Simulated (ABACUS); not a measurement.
Electronic-structure run, with input and output: SiC (part 1 of 2)

SiC (P6₃mc, 8 atoms in the cell), computed with Kohn-Sham DFT of a periodic cell, PBEsol, GBRV ultrasoft 1.5 PBE, no spin polarisation (ABACUS 3.10.1).

The structure derives from a Materials Project entry. It belongs to a series of runs on one base structure; here: bands on the converged density.

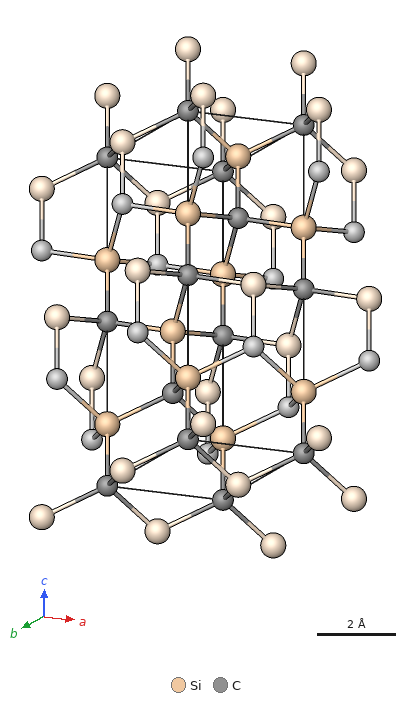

The structure as given in the input (ball-and-stick view of the cell of the calculation, seen at an oblique angle; neighbours outside the cell are drawn fainter). Near neighbours in the crystal (not all of them lie inside the picture): Si has 4 C at 1.88 to 1.89 Å; C has 4 Si at 1.88 to 1.89 Å.

**The input**
```
INPUT_PARAMETERS
suffix              SiC
calculation         nscf
basis_type          pw
pseudo_dir          ./
symmetry            -1
dft_functional      pbesol
ecutwfc             40.0
pseudo_rcut         10
nspin               1
nbands              26
ks_solver           dav
smearing_method     fd
smearing_sigma      0.00367493
scf_thr             1e-08
scf_nmax            100
mixing_type         broyden
mixing_beta         0.7
ecutrho             320.0
init_chg            file
pw_diag_thr         1e-07
out_band            1
kpar                4
```

**File STRU**
```
ATOMIC_SPECIES
Si 28.0850 si_pbe_v1.uspp.F.UPF
C 12.0110 c_pbe_v1.2.uspp.F.UPF

LATTICE_CONSTANT
1.8897261246

LATTICE_VECTORS
3.0756941497 0.0000000000 0.0000000000
-1.5378470748 2.6636292679 0.0000000000
0.0000000000 0.0000000000 10.0706464800

ATOMIC_POSITIONS
Cartesian

Si
0.0
4
0.0000000000 0.0000000000 1.8922178766 1 1 1
0.0000000000 0.0000000000 6.9275411166 1 1 1
-0.0000000001 1.7757528454 4.4093517947 1 1 1
1.5378470750 0.8878764225 9.4446750347 1 1 1

C
0.0
4
0.0000000000 0.0000000000 0.0046330009 1 1 1
0.0000000000 0.0000000000 5.0399562409 1 1 1
-0.0000000001 1.7757528454 2.5156735737 1 1 1
1.5378470750 0.8878764225 7.5509968137 1 1 1
```

**File KPT**
```
K_POINTS
12
Line
0.00000000 0.00000000 0.00000000 6 // G
0.50000000 0.00000000 0.00000000 6 // M
0.33333333 0.33333333 0.00000000 6 // K
0.00000000 0.00000000 0.00000000 6 // G
0.00000000 0.00000000 0.50000000 6 // A
0.50000000 0.00000000 0.50000000 6 // L
0.33333333 0.33333333 0.50000000 6 // H
0.00000000 0.00000000 0.50000000 1 // A
0.50000000 0.00000000 0.50000000 6 // L
0.50000000 0.00000000 0.00000000 1 // M
0.33333333 0.33333333 0.00000000 6 // K
0.33333333 0.33333333 0.50000000 1 // H
```

Run as:
```bash
OMP_NUM_THREADS=1 mpirun -np 4 abacus > log
```

**Log**
```
ABACUS v3.10.1

               Atomic-orbital Based Ab-initio Computation at UStc

 ------------------------------------------------------------------------------------

 READING GENERAL INFORMATION
                           global_out_dir = OUT.SiC/
                           global_in_card = INPUT
                               pseudo_dir = ./
                              orbital_dir =
                                    DSIZE = 4
                                    GSIZE = 1

 READING UNITCELL INFORMATION
                                    ntype = 2
                  lattice constant (Bohr) = 1.88973
              lattice constant (Angstrom) = 1

 READING ATOM TYPE 1
                               atom label = Si
                      L=0, number of zeta = 1
                      L=1, number of zeta = 1
                      L=2, number of zeta = 1
             number of atom for this type = 4

 READING ATOM TYPE 2
                               atom label = C
                      L=0, number of zeta = 1
                      L=1, number of zeta = 1
                      L=2, number of zeta = 1
             number of atom for this type = 4

                        TOTAL ATOM NUMBER = 8
CARTESIAN COORDINATES ( UNIT =       1.889726124600 Bohr ).
    atom                   x                   y                   z     mag                  vx                  vy                  vz
tauc_Si1            0.0000000000        0.0000000000        1.8922178766  0.0000        0.0000000000        0.0000000000        0.0000000000
tauc_Si2            0.0000000000        0.0000000000        6.9275411166  0.0000        0.0000000000        0.0000000000        0.0000000000
tauc_Si3           -0.0000000001        1.7757528454        4.4093517947  0.0000        0.0000000000        0.0000000000        0.0000000000
tauc_Si4            1.5378470750        0.8878764225        9.4446750347  0.0000        0.0000000000        0.0000000000        0.0000000000
tauc_C1            0.0000000000        0.0000000000        0.0046330009  0.0000        0.0000000000        0.0000000000        0.0000000000
tauc_C2            0.0000000000        0.0000000000        5.0399562409  0.0000        0.0000000000        0.0000000000        0.0000000000
tauc_C3           -0.0000000001        1.7757528454        2.5156735737  0.0000        0.0000000000        0.0000000000        0.0000000000
tauc_C4            1.5378470750        0.8878764225        7.5509968137  0.0000        0.0000000000        0.0000000000        0.0000000000

                          Volume (Bohr^3) = 556.764
                             Volume (A^3) = 82.5038

 Lattice vectors: (Cartesian coordinate: in unit of a_0)
             +3.07569                  +0                  +0
             -1.53785            +2.66363                  +0
                   +0                  +0            +10.0706
 Reciprocal vectors: (Cartesian coordinate: in unit of 2 pi/a_0)
             +0.32513           +0.187714                  -0
                   -0           +0.375428                  -0
                   +0                  -0          +0.0992985
 The esolver type has been set to : ksdft_pw

                PAO radial cut off (Bohr) = 10

 Read in pseudopotential file is si_pbe_v1.uspp.F.UPF
                     pseudopotential type = US
          exchange-correlation functional = PBE
                 nonlocal core correction = 1
                        valence electrons = 4
                                     lmax = 2
                           number of zeta = 2
                     number of projectors = 6
                           L of projector = 0
                           L of projector = 0
                           L of projector = 1
                           L of projector = 1
                           L of projector = 2
                           L of projector = 2
 XC functional updated to : pbesol
          exchange-correlation functional = PBESOL
                PAO radial cut off (Bohr) = 10

 Read in pseudopotential file is c_pbe_v1.2.uspp.F.UPF
                     pseudopotential type = US
          exchange-correlation functional = PBE
                 nonlocal core correction = 1
                        valence electrons = 4
                                     lmax = 1
                           number of zeta = 2
                     number of projectors = 4
                           L of projector = 0
                           L of projector = 0
                           L of projector = 1
                           L of projector = 1
 XC functional updated to : pbesol
          exchange-correlation functional = PBESOL
     initial pseudo atomic orbital number = 32

 SETUP THE ELECTRONS NUMBER
            electron number of element Si = 4
      total electron number of element Si = 16
             electron number of element C = 4
       total electron number of element C = 16
            AUTOSET number of electrons:  = 32
                           occupied bands = 16
                                   NBANDS = 26
                                   NLOCAL = 72

 SETUP THE PLANE WAVE BASIS
 energy cutoff for charge/potential (unit:Ry) = 160
            fft grid for charge/potential = [ 24, 24, 80 ]
                        fft grid division = [ 1, 1, 1 ]
        big fft grid for charge/potential = [ 36, 36, 120 ]
                                     nbxx = 155520
                                     nrxx = 46080

 SETUP PLANE WAVES FOR CHARGE/POTENTIAL
                    number of plane waves = 18983
                         number of sticks = 367

 PARALLEL PW FOR CHARGE/POTENTIAL
     PROC   COLUMNS(POT)             PW
        1            367          18983
 --------------- sum -------------------
        1            367          18983
                            number of |g| = 1025
                                  max |g| = 14.4704
                                  min |g| = 0

 energy cutoff for dense charge/potential (unit:Ry) = 320
      fft grid for dense charge/potential = [ 36, 36, 120 ]
                                     nrxx = 155520

 SETUP PLANE WAVES FOR dense CHARGE/POTENTIAL
                    number of plane waves = 53941
                         number of sticks = 745

 PARALLEL PW FOR dense CHARGE/POTENTIAL
     PROC   COLUMNS(POT)             PW
        1            745          53941
 --------------- sum -------------------
        1            745          53941
                            number of |g| = 2604
                                  max |g| = 28.9434
                                  min |g| = 0

----------- Double Check Mixing Parameters Begin ------------
mixing_type: broyden
mixing_beta: 0.7
mixing_gg0: 1
mixing_gg0_min: 0.1
mixing_ndim: 8
----------- Double Check Mixing Parameters End ------------

 SETUP K-POINTS
                                    nspin = 1
                                   nkstot = 57
K-POINTS DIRECT COORDINATES
 KPOINTS    DIRECT_X    DIRECT_Y    DIRECT_Z  WEIGHT
       1  0.00000000  0.00000000  0.00000000  1.0000
       2  0.08333333  0.00000000  0.00000000  1.0000
       3  0.16666667  0.00000000  0.00000000  1.0000
       4  0.25000000  0.00000000  0.00000000  1.0000
       5  0.33333333  0.00000000  0.00000000  1.0000
       6  0.41666667  0.00000000  0.00000000  1.0000
       7  0.50000000  0.00000000  0.00000000  1.0000
       8  0.47222222  0.05555555  0.00000000  1.0000
       9  0.44444444  0.11111111  0.00000000  1.0000
      10  0.41666666  0.16666666  0.00000000  1.0000
      11  0.38888889  0.22222222  0.00000000  1.0000
      12  0.36111111  0.27777778  0.00000000  1.0000
      13  0.33333333  0.33333333  0.00000000  1.0000
      14  0.27777778  0.27777778  0.00000000  1.0000
      15  0.22222222  0.22222222  0.00000000  1.0000
      16  0.16666666  0.16666666  0.00000000  1.0000
      17  0.11111111  0.11111111  0.00000000  1.0000
      18  0.05555555  0.05555555  0.00000000  1.0000
      19  0.00000000  0.00000000  0.00000000  1.0000
      20  0.00000000  0.00000000  0.08333333  1.0000
      21  0.00000000  0.00000000  0.16666667  1.0000
      22  0.00000000  0.00000000  0.25000000  1.0000
      23  0.00000000  0.00000000  0.33333333  1.0000
      24  0.00000000  0.00000000  0.41666667  1.0000
      25  0.00000000  0.00000000  0.50000000  1.0000
      26  0.08333333  0.00000000  0.50000000  1.0000
      27  0.16666667  0.00000000  0.50000000  1.0000
      28  0.25000000  0.00000000  0.50000000  1.0000
      29  0.33333333  0.00000000  0.50000000  1.0000
      30  0.41666667  0.00000000  0.50000000  1.0000
[... 27 further k points ...]

           k-point number in this process = 15
       minimum distributed K point number = 14

[... K-POINTS CARTESIAN COORDINATES: 15 rows ...]

[... K-POINTS DIRECT COORDINATES: 15 rows ...]

 SETUP PLANE WAVES FOR WAVE FUNCTIONS
     energy cutoff for wavefunc (unit:Ry) = 40
              fft grid for wave functions = [ 24, 24, 80 ]
                    number of plane waves = 3331
                         number of sticks = 121

 PARALLEL PW FOR WAVE FUNCTIONS
     PROC   COLUMNS(POT)             PW
        1            121           3331
 --------------- sum -------------------
        1            121           3331

 SETUP NONLOCAL PSEUDOPOTENTIALS IN PLANE WAVE BASIS
 Si non-local projectors:
 projector 1 L=0
 projector 2 L=0
 projector 3 L=1
 projector 4 L=1
 projector 5 L=2
 projector 6 L=2
 C non-local projectors:
 projector 1 L=0
 projector 2 L=0
 projector 3 L=1
 projector 4 L=1
      TOTAL NUMBER OF NONLOCAL PROJECTORS = 104

 Init Non-Local PseudoPotential table :
 Init Non-Local-Pseudopotential done.

                                     npwx = 2392

 Make real space PAO into reciprocal space.
       max mesh points in Pseudopotential = 717
     dq(describe PAO in reciprocal space) = 0.01
                                    max q = 763

 number of pseudo atomic orbitals for Si is 2
WARNING: norm of atomic wavefunction # 2 of atomic type Si is 0.999833, renormalized
```
